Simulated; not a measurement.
System: Co₂Ge, space group P6_3/mmc (No. 194).

The given structure:
```
CELL_PARAMETERS angstrom
3.94742 0.00000 0.00000
-1.97371 3.41856 0.00000
0.00000 0.00000 4.93151
ATOMIC_POSITIONS crystal
Co 0.66667 0.33333 0.25000
Co 0.00000 0.00000 0.50000
Co 0.00000 0.00000 0.00000
Co 0.33333 0.66667 0.75000
Ge 0.33333 0.66667 0.25000
Ge 0.66667 0.33333 0.75000
```

Displacement pattern for amplitude 1 (x, y, z for each atom, in the order of the cell):
```csv
atom,x,y,z
Co1,0.00,0.00,1.00
Co2,0.00,0.00,-0.63
Co3,0.00,0.00,-0.63
Co4,0.00,0.00,1.00
Ge5,0.00,0.00,-0.30
Ge6,0.00,0.00,-0.30
```

Calculation: a normal mode of the cell frozen into a crystal at growing amplitude, by plane-wave density functional theory with PAW datasets, free energies less that of the undisturbed cell; scalar-relativistic. Level: PBEsol, no spin polarisation.

- wave cutoff: 420 eV
- k mesh: 12×12×10
- occupations: Gaussian
- smearing width: 0.15 eV
- k shift: (0, 0, 0) (mesh steps)
- start: relaxed

The points at mode amplitude −0.15, −0.05, 0.1 and 0.2 follow from computed ones by symmetry.

Predict the energy change and force along the mode against mode amplitude. The mode amplitude takes the values −0.200, −0.150, −0.100, −0.050, 0.000, 0.025, 0.050, 0.075, 0.100, 0.125, 0.150, 0.175, 0.200 Å.

The energy rises on both sides of the starting structure, which is therefore the lowest of these points. The energy change is 594.9 meV/cell at mode amplitude −0.200 Å and 594.9 meV/cell at 0.200 Å; the lowest computed point is at mode amplitude 0.000 Å (0.0 meV/cell), and no other minimum shows. The force along the mode falls from 6.3 eV/Å at mode amplitude −0.200 Å to −6.3 eV/Å at 0.200 Å, and changes sign near 0.000 Å. The harmonic force constant k (E = k x²/2 near the start) is 27 eV/Å².

```tsv
mode amplitude, largest move (Å)	energy change (meV/cell)	force along the mode (eV/Å)
-0.200	594.9	6.3
-0.150	323.8	4.5
-0.100	139.3	2.9
-0.050	34.0	1.4
0.000	0.0	0.0
0.025	8.4	-0.7
0.050	34.0	-1.4
0.075	77.3	-2.1
0.100	139.3	-2.9
0.125	221.1	-3.7
0.150	323.8	-4.5
0.175	448.1	-5.4
0.200	594.9	-6.3
```

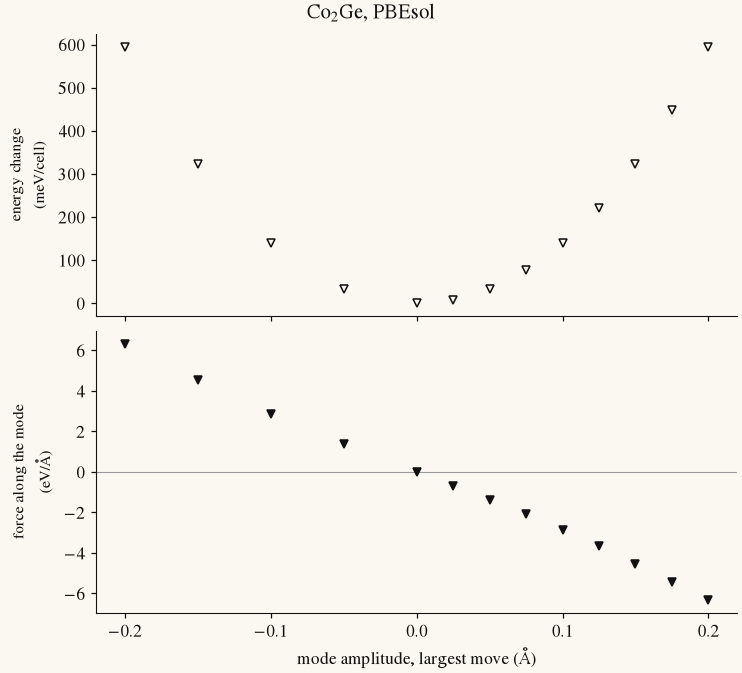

Limits of the calculation: no spin polarisation, a magnetic state may lie lower.

Cost: 9 of the runs behind this (PBEsol single point; inputs of 6 atoms) took 11 to 24 s of wall time each (median 23 s), on 1 to 2 threads of Arm Neoverse V2 or Intel Xeon 6975P-C (Granite Rapids). Launch command of the longest: `dft run input.yaml --threads 2 --pin off --max-ram 5120MiB --backend cpu --events-out ev --progress --plain --runs-dir out`. The hosts were shared with other jobs. The program was a development build.
